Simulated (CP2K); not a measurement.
## A series of single points on CdSe

System: CdSe (F-43m, 2 atoms in the cell).
Method: Kohn-Sham DFT of a periodic cell, PBE, GTH-PBE with UZH-TZVP basis, no spin polarisation (CP2K 2026.2).

The 6 runs differ only in the geometry, by an even scaling of the cell at fixed fractional positions. The structure derives from a Materials Project entry.

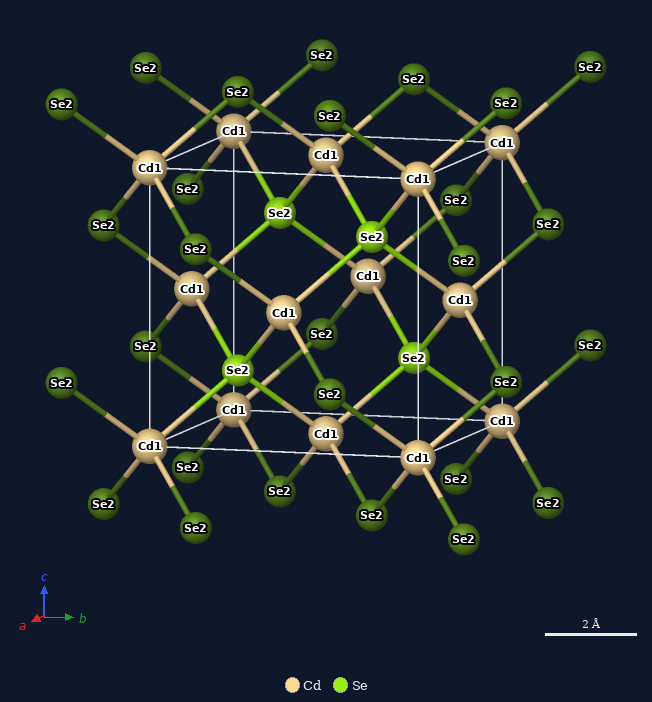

Figure 1. The structure of run 4 (ball-and-stick view of the cell 4 times as large as that of the calculation, set on its symmetry axes, seen slightly off an axis; neighbours outside the cell are drawn fainter; atoms are numbered from 1 in the order of the input).

### Input of run 4
```
&GLOBAL
  PROJECT cdse_eos
  RUN_TYPE ENERGY_FORCE
  PRINT_LEVEL LOW
&END GLOBAL
&FORCE_EVAL
  METHOD QS
  STRESS_TENSOR ANALYTICAL
  &DFT
    BASIS_SET_FILE_NAME BASIS_MOLOPT_UZH
    POTENTIAL_FILE_NAME POTENTIAL_UZH
    WFN_RESTART_FILE_NAME previous-RESTART.kp
    &MGRID
      CUTOFF 450
      REL_CUTOFF 60
      NGRIDS 4
    &END MGRID
    &QS
      METHOD GPW
      EPS_DEFAULT 1.0E-10
    &END QS
    &KPOINTS
      SCHEME MONKHORST-PACK 8 8 8
      GAMMA_CENTERED T
      SYMMETRY T
      SYMMETRY_BACKEND SPGLIB
    &END KPOINTS
    &SCF
      SCF_GUESS RESTART
      EPS_SCF 1.0E-6
      MAX_SCF 100
      ADDED_MOS 10
      CHOLESKY OFF
      EPS_EIGVAL 1.0E-7
      &DIAGONALIZATION ON
        ALGORITHM STANDARD
      &END DIAGONALIZATION
      &MIXING ON
        METHOD BROYDEN_MIXING
        ALPHA 0.4
        BETA 1.5
        NBUFFER 8
      &END MIXING
      &SMEAR ON
        METHOD FERMI_DIRAC
        ELECTRONIC_TEMPERATURE [K] 580.226
      &END SMEAR
    &END SCF
    &XC
      &XC_FUNCTIONAL PBE
      &END XC_FUNCTIONAL
    &END XC
    &PRINT
      &KPOINTS ON
      &END KPOINTS
      &MULLIKEN ON
      &END MULLIKEN
      &MO ON
        ENERGIES T
        OCCUPATION_NUMBERS T
        &EACH
          QS_SCF 0
        &END EACH
        ADD_LAST NUMERIC
      &END MO
    &END PRINT
  &END DFT
  &SUBSYS
    &CELL
      A 4.3707751011 0.0000000000 0.0000000000
      B 2.1853875505 3.7852022718 0.0000000000
      C 2.1853875505 1.2617340906 3.5687229260
      PERIODIC XYZ
    &END CELL
    &COORD
      SCALED
      Cd  0.0000000000 0.0000000000 0.0000000000
      Se  0.2500000000 0.2500000000 0.2500000000
    &END COORD
    &KIND Cd
      BASIS_SET TZVP-MOLOPT-PBE-GTH-q12
      POTENTIAL GTH-PBE-q12
    &END KIND
    &KIND Se
      BASIS_SET TZVP-MOLOPT-PBE-GTH-q6
      POTENTIAL GTH-PBE-q6
    &END KIND
    &PRINT
      &ATOMIC_COORDINATES ON
      &END ATOMIC_COORDINATES
      &CELL ON
      &END CELL
    &END PRINT
  &END SUBSYS
  &PRINT
    &FORCES ON
    &END FORCES
    &STRESS_TENSOR ON
    &END STRESS_TENSOR
  &END PRINT
&END FORCE_EVAL
```

Command:
```bash
OMP_NUM_THREADS=1 cp2k.psmp -i cdse_eos.inp -o cdse_eos.out
```

Lattice vectors (Å) and fractional positions of run 4:
```
   4.370775    0.000000    0.000000
   2.185388    3.785202    0.000000
   2.185388    1.261734    3.568723
Cd  0.000000  0.000000  0.000000
Se  0.250000  0.250000  0.250000
```

Run 3 differs from it as follows:
```diff
-      A 4.3707751011 0.0000000000 0.0000000000
-      B 2.1853875505 3.7852022718 0.0000000000
-      C 2.1853875505 1.2617340906 3.5687229260
+      A 4.3128772229 0.0000000000 0.0000000000
+      B 2.1564386114 3.7350612385 0.0000000000
+      C 2.1564386114 1.2450204128 3.5214495065
```

### Results, with one run withheld

| run | volume per atom (Å³) | free energy per atom, from the lowest run given (meV) | pressure (GPa) | gap on the mesh (eV) |
| --- | --- | --- | --- | --- |
| 1 | 27.206 | 44.37 | 5.58 | 0.67 |
| 2 | 27.784 | 26.81 | 4.17 | 0.63 |
| 3 | 28.363 | ? | ? | ? |
| 4 | 29.521 | 1.09 | 0.76 | 0.50 |
| 5 | 30.100 | 0.00 | −0.14 | 0.46 |
| 6 | 30.679 | 2.02 | −0.96 | 0.42 |

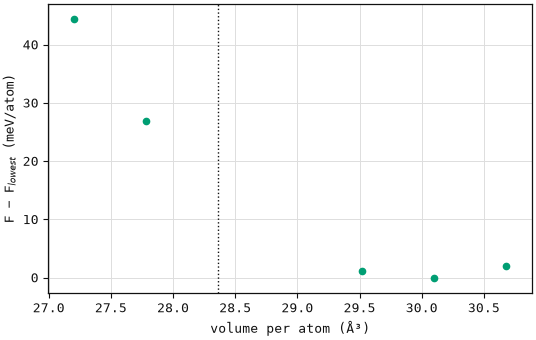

Figure 2. Free energy per atom of the runs given; the dotted line marks run 3.

What should run 3 give?

A cubic polynomial in V^(−2/3) (the Birch–Murnaghan form), fitted to the 5 runs given, misses them by under 0.01 meV per atom. With x = V^(−2/3) − 0.10593 Å⁻², it reads F = 4.9637 + 4253.6 x + 9.1123e+05 x² + 3.1509e+06 x³ (meV per atom). At run 3 it gives 14.06 meV per atom, and the run itself gives 14.07. The slope of the fit gives a pressure −dF/dV of 2.91 GPa there, and the run prints 2.91 GPa. The fit has its minimum at 30.003 Å³ per atom, where V d²F/dV² gives 45.3 GPa: the bulk modulus at this level, since symmetry fixes the shape and the positions. The gap on the mesh goes, without turning, from 0.67 eV in run 1 to 0.42 eV in run 6; run 3 has 0.59 eV. These are gaps of this functional on this mesh, which can miss the band edges; they aren't the measured gap.

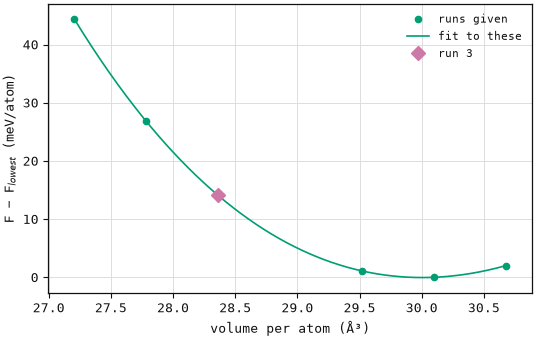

Figure 3. The fit and the withheld run.

### Some lines of the output (run 3)
```
[...]
 CELL| Volume [angstrom^3]:                                            56.726539
 CELL_REF| Volume [angstrom^3]:                                        56.726539
                        Smear method:                                FERMI_DIRAC
  Step     Update method      Time    Convergence         Total energy    Change
  Fermi energy:                                                 0.12090037905655
  Total energy:                                               -55.54313137081881
  Total energy (extrapolated to T->0):                        -55.54313105195252
 MO| E(Fermi):            0.120900 a.u.          3.289867 eV
 MO| Band gap:            0.183927 a.u.          5.004915 eV
 MO| Band gap:            0.190624 a.u.          5.187131 eV
 MO| Band gap:            0.193064 a.u.          5.253529 eV
 MO| Band gap:            0.207254 a.u.          5.639664 eV
 MO| Band gap:            0.220430 a.u.          5.998201 eV
```

Cost: 6 timed runs behind this (PBE single point; inputs of 2 atoms) needed 34 to 43 s of wall time each (median 38 s), on one thread of Arm Neoverse N1. The hosts were shared with other jobs, which can slow a run.
